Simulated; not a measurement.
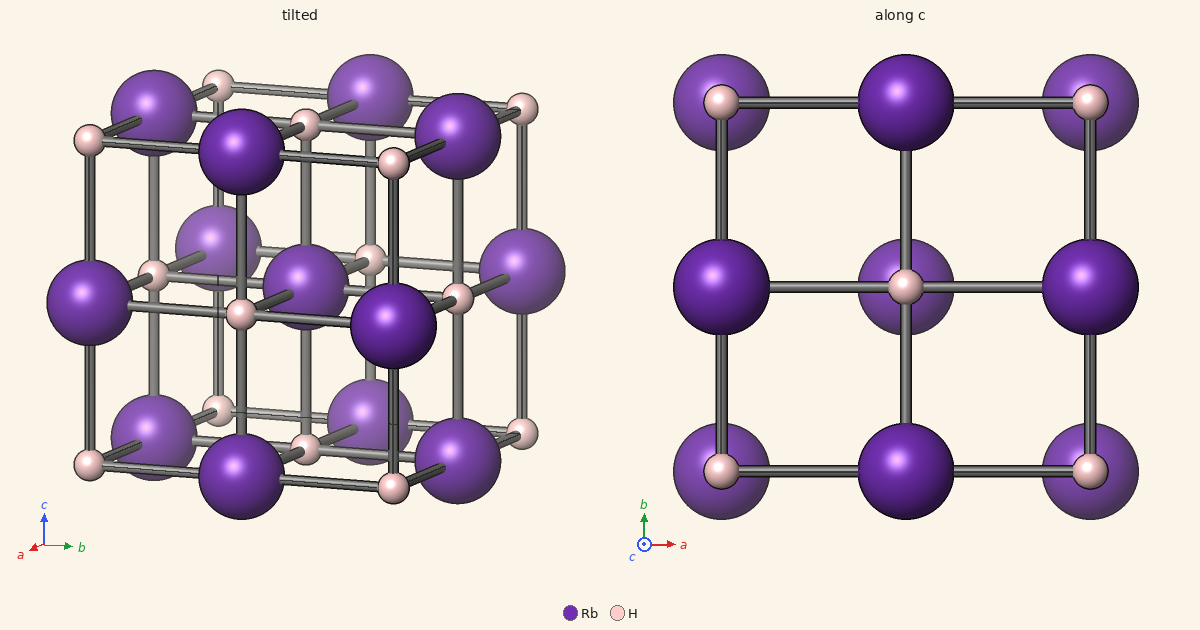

Drawn in the ball-and-stick manner and seen slightly off an axis and along the c axis. Atoms at the boundary of the conventional unit cell (the box) are drawn once for each face, edge or corner they touch.

RbH, rock salt (NaCl type), space group Fm-3m (No. 225), a = 6.004 Å, b = 6.004 Å, c = 6.004 Å, α = 90.00°, β = 90.00°, γ = 90.00°. Its origin is a structure listed in the Materials Project. Earlier steps of the study may have refined or changed the cell and positions. A calculation with the program used it as input.

This one geometry was computed with an electronic-structure code (DFT, plane waves, PAW) at six levels of theory: r2SCAN, LDA, PBE0, PBE with spin-orbit coupling, PBE and LC-wPBE. It was relaxed beforehand with r2SCAN.

Q: Which level gives the highest pressure at this volume, and what does that say about its equilibrium volume?

A: Highest: r2SCAN (0.0 GPa), PBE0 (0.1 GPa), PBE with spin-orbit coupling (0.3 GPa), PBE (0.3 GPa) and LC-wPBE (0.1 GPa), which points to the largest equilibrium volume. Lowest, with the smallest volume: LDA (-1.3 GPa). Levels within 0.5 GPa of each other can't be told apart.

Q: How does the band gap change with the level of theory?

A: LDA: a gap of 2.52 eV, direct; PBE with spin-orbit coupling: a gap of 2.91 eV, direct; PBE: a gap of 2.91 eV, direct; r2SCAN: a gap of 3.32 eV, direct; PBE0: a gap of 4.63 eV, direct; LC-wPBE: a gap of 8.99 eV, direct.

Q: Collect the results in a table.

A:
| level | cutoff (eV) | k-mesh of the run's cell | gap (eV) | pressure (GPa) |
| --- | --- | --- | --- | --- |
| r2SCAN | 500 | 8×8×8 | 3.32 | 0.0 |
| LDA | 420 | 8×8×8 | 2.52 | -1.3 |
| PBE0 | 420 | 6×6×6 | 4.63 | 0.1 |
| PBE with spin-orbit coupling | 420 | 8×8×8 | 2.91 | 0.3 |
| PBE | 420 | 8×8×8 | 2.91 | 0.3 |
| LC-wPBE | 420 | 6×6×6 | 8.99 | 0.1 |

Gaps are taken on the k-mesh or band path of each run.

Run times: 6 timed runs behind this (inputs of 2 atoms) took 0.67 s to 2.7 min of wall time each (median 28 s), on 2 threads of AMD EPYC 7R13 (Zen 3), plus one NVIDIA H100 GPU for 3 of the runs. Of these: LDA single point, 0.67 s on 2 threads; PBE band structure, 0.94 s on 2 threads; r2SCAN single point, 1.8 s on 2 threads; PBE0 single point, 2 min on one NVIDIA H100 GPU, with 2 threads; LC-wPBE single point, 2.7 min on one NVIDIA H100 GPU, with 2 threads. This isn't a like-for-like benchmark. The hosts were shared with other jobs. The program was a development build.
